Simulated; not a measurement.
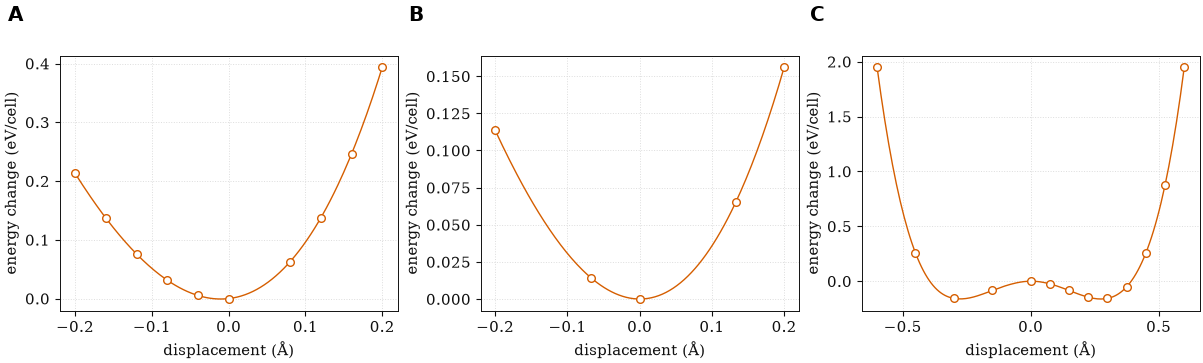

Each panel shows the energy change against displacement for one of these solids: Al₂Cu, Fm-3m (No. 225), 15.6 Å³/atom, direction [0.81652, 0.0, -0.57732], moved atom 1; Ta₂O₅, Pmmm (No. 47), 13.0 Å³/atom, direction [-0.84668, 0.0, 0.5321], moved atom 1; WS₂, R3m (No. 160), 17.7 Å³/atom, direction [0.0, 0.76264, -0.64682], moved atom 5.

Computed with an electronic-structure code: one atom of a crystal moved along a line, all else fixed, by plane-wave density functional theory with PAW datasets, free energies less that of the undisturbed cell, pressure positive in compression; scalar-relativistic. Level: PBEsol, no spin polarisation.

### Which panel belongs to which solid?

A is WS₂ (energy change from 0.0000 eV/cell to 0.3938 eV/cell); B is Al₂Cu (energy change from 0.0000 eV/cell to 0.1561 eV/cell); C is Ta₂O₅ (energy change from −0.16 eV/cell to 1.95 eV/cell).

For Ta₂O₅, limits of the calculation: atoms far too close at some points of the scan.

For WS₂, limits of the calculation: reference crystal is not relaxed.

Run times: 24 of the runs behind this (PBEsol single point; inputs of 7 to 12 atoms) took 6.9 to 74 s of wall time each (median 17 s), on 1 to 2 threads of AMD EPYC 9R45 (Zen 5) or Intel Xeon 6975P-C (Granite Rapids). The hosts were shared with other jobs. The program was a development build.
